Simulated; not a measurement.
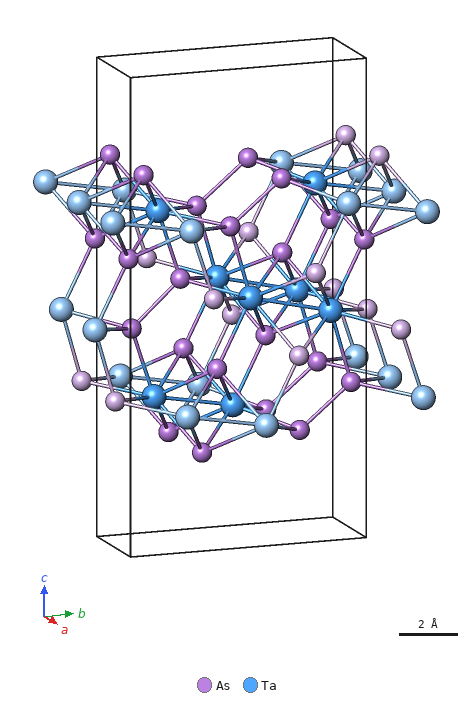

**Figure 1.** The input geometry (ball-and-stick view of the cell of the calculation, with the vacuum cut short, seen slightly off an axis; neighbours outside the cell are drawn fainter). An atom can appear more than once, as a periodic image.

**Run report: TaAs₂, band-structure calculation (part 1 of 2)**

System: TaAs₂ (slab, 18 atoms in the cell).
Method: DFT PBEsol, scalar-relativistic, plane waves, PAW, no spin polarisation.

The structure derives from a Materials Project entry. It belongs to a series of runs on one base structure; here: bands of the relaxed slab.

Input file
```yaml
crystal:
  lattice:
    - [3.3688149833, 0.0, 0.0]
    - [0.0, 8.6933019449, 0.0]
    - [0.0, 0.0, 25.1642335235]
  atoms:
    - { symbol: As, position: [0.0, 0.3032628536, 0.3008502328] }
    - { symbol: As, position: [0.0, 0.7177642213, 0.3214269578] }
    - { symbol: Ta, position: [0.5, 0.5049940058, 0.3482717474] }
    - { symbol: Ta, position: [0.5, 0.1707056839, 0.3690249904] }
    - { symbol: As, position: [0.0, 0.9355159807, 0.3831595625] }
    - { symbol: As, position: [0.0, 0.3669737233, 0.4173315081] }
    - { symbol: As, position: [0.5, 0.6439207927, 0.4426429233] }
    - { symbol: As, position: [0.5, 0.0759971648, 0.4676400533] }
    - { symbol: Ta, position: [0.0, 0.8493274292, 0.486429038] }
    - { symbol: Ta, position: [0.0, 0.5092687744, 0.5135711723] }
    - { symbol: As, position: [0.5, 0.2825970069, 0.5323599129] }
    - { symbol: As, position: [0.5, 0.7146766302, 0.5573570987] }
    - { symbol: As, position: [0.0, 0.9916204443, 0.5826681896] }
    - { symbol: As, position: [0.0, 0.4230779289, 0.6168415266] }
    - { symbol: Ta, position: [0.5, 0.1878875119, 0.6309748135] }
    - { symbol: Ta, position: [0.5, 0.8536012813, 0.6517277383] }
    - { symbol: As, position: [0.0, 0.6408308025, 0.6785731418] }
    - { symbol: As, position: [0.0, 0.0553297195, 0.6991493927] }
basis:
  ecutwfc: 420
kpoints:
  mp_grid: { grid: [10, 4, 1] }
  band_path:
    path: [[0.5, 0, 0], [0, 0, 0], [0, 0.5, 0], [0.5, 0.5, 0], [0, 0, 0]]
    npoints: 12
hamiltonian:
  xc: pbesol
scf:
  occupations: { method: gaussian, width: 0.1 }
  n_extra_bands: 42
output:
  forces: true
  eigenvalues: true
  populations: true
  fatbands: true
  write_density: true
  write_potential: true
  elf: true
  volumetric_format: npy
efield:
  axis: 3
  dipole_correction: true
  ramp_width: 0.04
```

Machine: 8 threads of Arm Neoverse V1, 24 GiB of memory available, shared host.

Launched with:
```bash
dft run input.yaml --threads 8 --pin off --max-ram 15360MiB --backend cpu --events-out ev --progress --plain --runs-dir out
```

What the program printed
```
scf.n_extra_bands = 42 over 129 filled bands (N_el = 258.0): the run solves 171 bands
Engine: dft, aarch64-unknown-linux-gnu
Pseudopotentials: kind: paw
Pseudopotential: As, paw, valence charge 15, recommended cutoff 420 eV (normal), As.paw
Pseudopotential: Ta, paw, valence charge 13, recommended cutoff 420 eV (normal), Ta.paw
Functional definition: PBEsol
  exchange = pbesol_x
  correlation = pbesol_c
Crystal: 18 atoms, lattice volume = 736.963 Å³
Basis set: ecut = 420 eV, 14519 PW (Γ), exchange–correlation on 48×120×360 points (8 copies of the dense FFT grid, shifted against one another)
Bands: 171, of which v1, the nominal top of the filled ones, is band 129 counted from 1 (128 counted from 0)
Symmetry: 2 space group operations
k-points: 18 of 40 (time reversal used)
Non-local potential: As, projectors of the file, l = 0: 2, l = 1: 2, l = 2: 3, l = 3: 1
Non-local potential: Ta, projectors of the file, l = 0: 3, l = 1: 2, l = 2: 2, l = 3: 1
PAW form: soft (Blöchl's): semilocal exchange-correlation on the pseudo side does not see the compensation charge
PAW frozen core: As, regenerated for the run's functional, and the local potential with it (the file was generated under x = pbe(κ = 0.804, μ = 0.2195149727645171), c = pbe(β = 0.06672455060314922))
PAW frozen core: Ta, regenerated for the run's functional, and the local potential with it (the file was generated under x = pbe(κ = 0.804, μ = 0.2195149727645171), c = pbe(β = 0.06672455060314922))
PAW one-centre angular grid: As, 590 points (default); XC on 64 Gauss nodes
PAW one-centre angular grid: Ta, 590 points (default); XC on 64 Gauss nodes
Initial density: superposition of atomic densities (neutral atoms: chi_scale 0, normalization atom), corrected by the library's trained network
Initial wavefunctions: pseudopotential atomic-orbital guess
Functional: x = pbesol(κ = 0.804, μ = 0.12345679012345678), c = pbesol(β = 0.046)
SCF iter   1: F=—  HF=-116600.080615 eV  |F-HF|=—  |Δ(HF+E_count)|=         —  Δρ=3.99e-3  dr2=3.74e-1  ethr=1.77e-3  p=-0.000 e·Å  D=-3.07e-7 V/Å  ΔV_dip=0.00 eV  dr2_dipole=7.73e-8  V_vac-E_F(+/−)=5.02/5.02 eV  ⟨swp⟩=7.1  Hψ=13822  notcnv=0  defer=236
efield: sawtooth ramp at fractional position 0.9800 (placed from the atoms, in the widest stretch of the axis that holds none; the zero of the levels goes with the place), width 0.0400; the density the first Hamiltonian is built on has a dipole p = -0.000 e·Å; the dipole correction subtracts the counter field D = -3.07e-7 V/Å, which shifts the + side's vacuum level by +0.00 eV against the − side's; the planar-averaged density in the ramp window peaks in size at 3.0e-5 e/Å³
preconditioner: auto → LDOS  [metal: Δε(μ)=0.014 eV  Ē_g=8.885 eV  σ=0.100 eV  W_gap=0.08  n_scr=150 (ndim 8)  ℏωp=13.0 eV  f_vac=0.517  D(μ)=3.12/eV (n_scr^D=12)  β→1.0]
SCF iter   2: F=—  HF=-116600.166295 eV  |F-HF|=—  |Δ(HF+E_count)|=   8.57e-2  Δρ=4.13e-3  dr2=1.13e0  ethr=1.45e-4  p=0.000 e·Å  D=2.65e-5 V/Å  ΔV_dip=-0.00 eV  dr2_dipole=6.25e-7  V_vac-E_F(+/−)=4.77/4.77 eV  ⟨swp⟩=2.9  Hψ=6447  notcnv=0  defer=581
SCF iter   3: F=—  HF=-116600.065331 eV  |F-HF|=—  |Δ(HF+E_count)|=   1.01e-1  Δρ=1.06e-3  dr2=7.39e-2  ethr=1.45e-4  p=-0.000 e·Å  D=-4.82e-6 V/Å  ΔV_dip=0.00 eV  dr2_dipole=9.46e-8  V_vac-E_F(+/−)=4.93/4.93 eV  ⟨swp⟩=2.1  Hψ=3289  notcnv=0  defer=581
SCF iter   4: F=—  HF=-116600.058806 eV  |F-HF|=—  |Δ(HF+E_count)|=   6.52e-3  Δρ=2.89e-4  dr2=2.46e-3  ethr=2.86e-5  p=0.000 e·Å  D=5.37e-6 V/Å  ΔV_dip=-0.00 eV  dr2_dipole=2.15e-9  V_vac-E_F(+/−)=4.90/4.90 eV  ⟨swp⟩=1.9  Hψ=3221  notcnv=0  defer=545
SCF iter   5: F=—  HF=-116600.058131 eV  |F-HF|=—  |Δ(HF+E_count)|=   6.75e-4  Δρ=6.86e-5  dr2=1.58e-4  ethr=9.55e-7  p=-0.000 e·Å  D=-4.94e-6 V/Å  ΔV_dip=0.00 eV  dr2_dipole=2.85e-11  V_vac-E_F(+/−)=4.90/4.90 eV  ⟨swp⟩=3.0  Hψ=3966  notcnv=0  defer=520
SCF iter   6: F=—  HF=-116600.058122 eV  |F-HF|=—  |Δ(HF+E_count)|=   8.95e-6  Δρ=2.57e-5  dr2=1.36e-5  ethr=6.13e-8  p=0.000 e·Å  D=2.83e-6 V/Å  ΔV_dip=-0.00 eV  dr2_dipole=8.11e-13  V_vac-E_F(+/−)=4.89/4.89 eV  ⟨swp⟩=2.5  Hψ=3316  notcnv=0  defer=520
SCF iter   7: F=—  HF=-116600.058114 eV  |F-HF|=—  |Δ(HF+E_count)|=   8.53e-6  Δρ=9.33e-6  dr2=1.69e-6  ethr=5.27e-9  p=-0.000 e·Å  D=-3.13e-6 V/Å  ΔV_dip=0.00 eV  dr2_dipole=3.61e-11  V_vac-E_F(+/−)=4.89/4.89 eV  ⟨swp⟩=2.4  Hψ=3833  notcnv=0  defer=432
SCF iter   8: F=—  HF=-116600.058115 eV  |F-HF|=—  |Δ(HF+E_count)|=   1.06e-6  Δρ=4.86e-6  dr2=7.46e-7  ethr=6.57e-10  p=0.000 e·Å  D=2.61e-6 V/Å  ΔV_dip=-0.00 eV  dr2_dipole=4.76e-11  V_vac-E_F(+/−)=4.89/4.89 eV  ⟨swp⟩=3.4  Hψ=4117  notcnv=0  defer=432
SCF iter   9: F=—  HF=-116600.058115 eV  |F-HF|=—  |Δ(HF+E_count)|=   1.64e-7  Δρ=2.34e-6  dr2=1.42e-7  ethr=2.89e-10  p=-0.000 e·Å  D=-1.24e-6 V/Å  ΔV_dip=0.00 eV  dr2_dipole=3.15e-11  V_vac-E_F(+/−)=4.89/4.89 eV  ⟨swp⟩=2.6  Hψ=3326  notcnv=0  defer=432
SCF iter  10: F=-116600.058115 eV  HF=-116600.058115 eV  |F-HF|=2.64e-8  |Δ(HF+E_count)|=   4.28e-8  Δρ=1.03e-6  dr2=1.23e-8  ethr=3.88e-11  p=-0.000 e·Å  D=-2.10e-7 V/Å  ΔV_dip=0.00 eV  dr2_dipole=1.48e-12  V_vac-E_F(+/−)=4.89/4.89 eV  ⟨swp⟩=20.6  Hψ=26872  notcnv=0
SCF 1 converged in 10 iterations: F = -116600.058115 eV  dr2 = 1.23e-8
  greatest PAW one-centre occupation: 1.000 electrons in one spin orbital (limit 2), on the Ta atom at site 8 (counted from 0), in its partial waves of l = 0
```

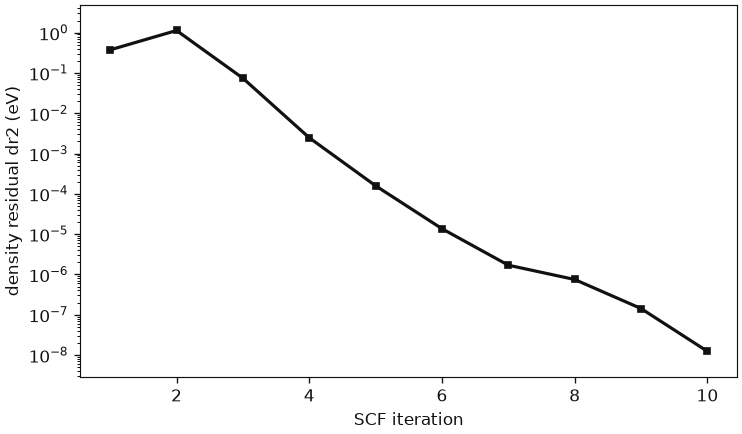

**Figure 2.** Convergence of the self-consistent field: density residual dr2 against the SCF iteration. The residual comes down, with one marked jump up, by a factor of about 3, at step 2.

```
NSCF: frozen V_eff on 49 k-points
efield: sawtooth ramp at fractional position 0.9800 (kept from the solve that this one continues, or follows in the run), width 0.0400; the density the first Hamiltonian is built on has a dipole p = -0.000 e·Å; the dipole correction subtracts the counter field D = -2.10e-7 V/Å, which shifts the + side's vacuum level by +0.00 eV against the − side's; the planar-averaged density in the ramp window peaks in size at 2.8e-6 e/Å³
WARN: The output density's exchange-correlation potential varies sharply where the density is thin. Do not read a vacuum level from v_tot or v_xc, or from such a field of the output density. On a cell that repeats whose density bears no net charge and no dipole along the vacuum's axis use v_es (v_loc + v_h of the components); under efield.dipole_correction with no amplitude use v_es + v_field, which holds any external_charges[].barrier, or the levels of the report's work_function block, which leave it out; under a non-zero efield.amplitude the vacuum is tilted and has no level; on a cell that repeats and bears such a dipole with no correction it is tilted too, and efield.dipole_correction with no amplitude gives each side of its ramp a level where efield: is served; in a cell that repeats whose density bears a net charge (total_charge, or a fill off its count) it is curved and has none; of a slab under crystal.periodic whose density bears no net charge use v_es, which has a level on each side, short of where the two are joined; of another it falls or rises all the way out and has none; of a slab beside external_charges read slab_vacuum_level instead, which it has where they leave it neutral. The grid or the basis barely resolves most such structure, and the values can differ between equally converged runs; as a rule a tighter scf.convergence.dr2_threshold does not remove it. Where the density itself ripples (under the LDA too) a higher basis.ecutwfc lessens it. The files hold the spikes' plane waves up to the density's cutoff. Files: v_tot_of_output_density and the like, and their columns of v_z.tsv (output.write_potential); v_xc_of_output_density and the like, and their columns of v_comp_z.tsv (output.write_potential_components). Measured: with its Gaussian average of σ = 0.25 Å subtracted twice, the exchange-correlation potential is over 0.1 eV at 91 of the grid points where the equally averaged density (valence and model cores) is under 1e-3 e/Å³, and 0.174 eV at the most among them, at an averaged density of 9.9e-4 e/Å³. The input density's (outcome.potential() and, of a run that writes arrays, v_tot and v_xc) is over 0.1 eV, so measured, at 88 points of its own thin density, 0.171 eV at the most. See output.write_potential in the manual, Limitations
SCF converged after 10 iterations
Free energy (F): -116600.058115 eV
Harris-Foulkes:  -116600.058115 eV  (|F-HF|=2.64e-8)
Internal energy: -116600.041764 eV  (E = F + TS)
E sigma→0 (E₀):  -116600.049940 eV
Entropy (-TS):   -0.016351 eV (-0.908 meV/atom)
Fermi energy:    3.883939 eV
Dipole field:    D = 0.000001 V/Å  (p = 0.000003 e·Å, saw-weighted, corrected)
Work function:   Φ+ = 4.8946 eV   Φ− = 4.8946 eV
Levels:          The Fermi level and band energies are counted from a zero that moves with the ramp; work functions are not
--- Per-component energies (eV) ---
  E_band       = -5778.536418
  E_kinetic    = 3444.704458
  E_local      = -301884.566072  (includes V_loc(G=0)·N_el)
  E_nonlocal   = -7912.057803
  E_hartree    = 150340.366573
  E_xc         = -2250.513550
  E_vxc        = -2179.733176  (∫ρ·V_xc dr)
  E_paw        = -71156.656883  (= ΣΔE_a)
  E_vpaw       = 2072.379534  (= ΣTr[D̂ρ^β])
  E_aug_tail   = 0.001005  (compensation charges beyond the density's cutoff)
  E_efield     = 0.000000  (sawtooth field / dipole correction)
  E_vefield    = -0.000000  (∫n·V_field dr)
  E_ewald      = 112805.801484
  E_core_change = 12.879023  (= ΣΔE_core)
  E_smearing   = -0.016351  (= −TS)
  E_closure    = -0.000000  (closes the sum)
  Σ components = -116600.058115   (vs F -116600.058115, Δ=0.00e0)
--- Forces (eV/Å), atoms counted from 1 ---
  atom   1  As     0.00000000     0.00004637     0.01140435
  atom   2  As     0.00000000     0.00064412     0.00545160
  atom   3  Ta     0.00000000    -0.00453565     0.00333655
  atom   4  Ta     0.00000000     0.00612083    -0.00737942
  atom   5  As     0.00000000     0.00134832     0.00210676
  atom   6  As     0.00000000     0.00211084     0.00264895
  atom   7  As     0.00000000    -0.00989825    -0.00417375
  atom   8  As     0.00000000     0.00047183     0.00599481
  atom   9  Ta     0.00000000     0.00332304     0.00512638
  atom  10  Ta     0.00000000    -0.00352310    -0.00511273
  atom  11  As     0.00000000    -0.00028305    -0.00600160
  atom  12  As     0.00000000     0.00966676     0.00410591
  atom  13  As     0.00000000    -0.00201333    -0.00261296
  atom  14  As     0.00000000    -0.00131061    -0.00233993
  atom  15  Ta     0.00000000    -0.00597488     0.00744004
  atom  16  Ta     0.00000000     0.00437723    -0.00319673
  atom  17  As     0.00000000    -0.00061190    -0.00543828
  atom  18  As     0.00000000     0.00003930    -0.01135646
  max |Σ_I F_I| component: 3.50e-6 eV/Å
--- Band table (eV; the first three rows and the last of 18) ---
  k-point 0: bands = ["-64.3932", "-64.3932", "-64.2096", "-64.2095", "-64.1859", "-64.1736", "-31.9133", "-31.8610", "-31.8375", "-31.8211", "-31.8141", "-31.8137", "-31.8005", "-31.7945", "-31.7916", "-31.7893", "-31.7638", "-31.7597", "-31.7586", "-31.7556", "-31.7509", "-31.7425", "-31.7155", "-31.7148", "-31.7078", "-31.7071", "-31.7053", "-31.7049", "-31.6945", "-31.6941", "-31.6926", "-31.6918", "-31.6785", "-31.6778", "-31.6714", "-31.6657", "-31.6633", "-31.6621", "-31.6609", "-31.6590",
      "-31.6551", "-31.6431", "-31.6423", "-31.6353", "-31.6302", "-31.6212", "-31.3536", "-31.3536", "-31.3453", "-31.3453", "-31.3087", "-31.3087", "-31.2685", "-31.2685", "-31.2417", "-31.2417", "-31.2344", "-31.2344", "-31.2253", "-31.2253", "-31.2135", "-31.2135", "-31.2100", "-31.2100", "-31.1904", "-31.1903", "-31.0345", "-31.0344", "-30.9365", "-30.9350", "-30.8390", "-30.8363", "-30.8187", "-30.7601", "-30.7599", "-30.7439", "-30.7076", "-30.6518", "-30.6255", "-30.5876",
      "-30.5864", "-30.5680", "-30.5679", "-30.5621", "-10.1722", "-9.3132", "-8.5676", "-8.4100", "-8.2403", "-7.9832", "-7.4291", "-7.1183", "-6.6723", "-6.4666", "-6.1488", "-5.5049", "-2.1159", "-2.0406", "-1.7823", "-1.2427", "-0.8573", "-0.8394", "-0.4669", "-0.2597", "0.1050", "0.6621", "0.8554", "1.3848", "1.4475", "1.4863", "1.6327", "1.6561", "1.7306", "1.8342", "2.0436", "2.0669", "2.0868", "2.2237", "2.3234", "2.4180",
      "2.4761", "2.5909", "2.8151", "3.1736", "3.1964", "3.3226", "3.3637", "3.6199", "4.0020", "4.1499", "4.4469", "4.4703", "4.8525", "4.8829", "4.9286", "4.9445", "4.9783", "5.1720", "5.5514", "5.6529", "5.7751", "6.0403", "6.6595", "6.9802", "7.2574", "7.4406", "7.6704", "7.8545", "7.8829", "7.9760", "8.0235", "8.0238", "8.1186", "8.3736", "8.4481", "8.6246", "8.6749", "8.7385", "8.8038", "8.8973",
      "9.1444", "9.1497", "9.3027", "9.3273", "9.4545", "9.4853", "9.6342", "9.8588", "9.9652", "10.1085", "10.2970"]
```
